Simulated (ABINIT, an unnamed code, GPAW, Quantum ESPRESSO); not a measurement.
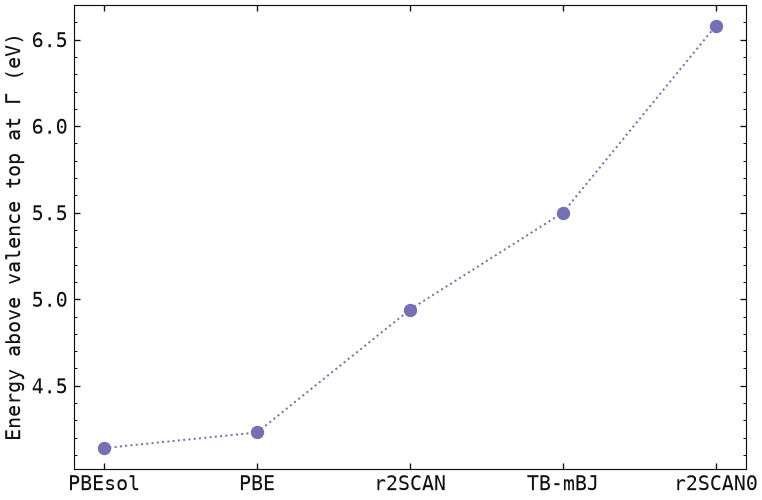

Lowest conduction level at Γ, counted from the valence-band top at Γ, by several methods on one cell of wurtzite AlN, space group P6_3mc (No. 186), 4 atoms in the cell; a = 3.113 Å, c = 4.981 Å (hexagonal axes). All runs are without spin-orbit coupling and carry no moments. The cell is at 5 GPa in PBE.

```csv
method,program,Γ (eV)
PBEsol,unnamed-code LAPW,4.14
PBE,GPAW,4.23
r2SCAN,GPAW,4.94
TB-mBJ,ABINIT,5.50
r2SCAN0,Quantum ESPRESSO,6.58
```

Q: Estimate the G0W0@PBE values. It was run as: PBE, GPAW PAW data sets (gpaw-data 1.2.1), 5×5×3 k mesh, 550 eV cutoff, Fermi-Dirac smearing of 0.001 eV (GPAW 26.7.0), G0W0 with response cutoff 100 eV, frequency model plasmon pole and response bands 94, extrapolated in the response cutoff.

A: It starts from PBE, whose row gives 4.23 eV at Γ. G0W0@PBE gives 5.89 eV at Γ, which is +1.66 eV from PBE at Γ.

Q: How do the methods rank at Γ?

A: From low to high: PBEsol 4.14, PBE 4.23, r2SCAN 4.94, TB-mBJ 5.50, G0W0@PBE 5.89, r2SCAN0 6.58 eV. Too close to rank are PBEsol against PBE (different programs, potentials and cutoffs).

Settings. PBEsol: all-electron LAPW, 10×10×6 k mesh, Fermi-Dirac smearing of 0.05 eV (unnamed code). PBE: GPAW PAW data sets (gpaw-data 1.2.1), 10×10×6 k mesh, 800 eV cutoff, Fermi-Dirac smearing of 0.05 eV (GPAW). r2SCAN: GPAW PAW data sets (gpaw-data 1.2.1), 8×8×5 k mesh, 800 eV cutoff, Fermi-Dirac smearing of 0.05 eV (GPAW). TB-mBJ: JTH PAW LDA v2.0, 8×8×5 k mesh, 844 eV cutoff, Fermi-Dirac smearing of 0.05 eV (ABINIT 10.8.3 (patched build)). r2SCAN0: SG15 PBE 1.2, 4×4×3 k mesh, 1197 eV cutoff, fixed occupations (Quantum ESPRESSO 7.5).

These are six of the 41 methods that were run on this cell. Runs that lie over 0.07 eV from the median of the programs for their method weren't drawn. The runs come from different programs and meshes, which adds differences of its own. LDA, GGA and most meta-GGA functionals understate gaps. r2SCAN and TB-mBJ: the PAW data sets were made with another functional. TB-mBJ: the constant c of TB-mBJ comes from the pseudo density here, which moves gaps by up to 0.3 eV between sets of potentials. G0W0@PBE: the k mesh is coarse, so the values aren't converged. G0W0@PBE: the quasiparticle gap is taken among the few k points that were corrected. G0W0@PBE: the long-wavelength limit can be off by a per cent or two. r2SCAN0: the k mesh is coarse, so the values aren't converged, least of all with exact exchange. r2SCAN0: the potentials were made for another functional.

Time and hardware: PBEsol band structure in the unnamed code, 36 s on 2 threads. The hosts were shared with other jobs. The unnamed code was a development build.
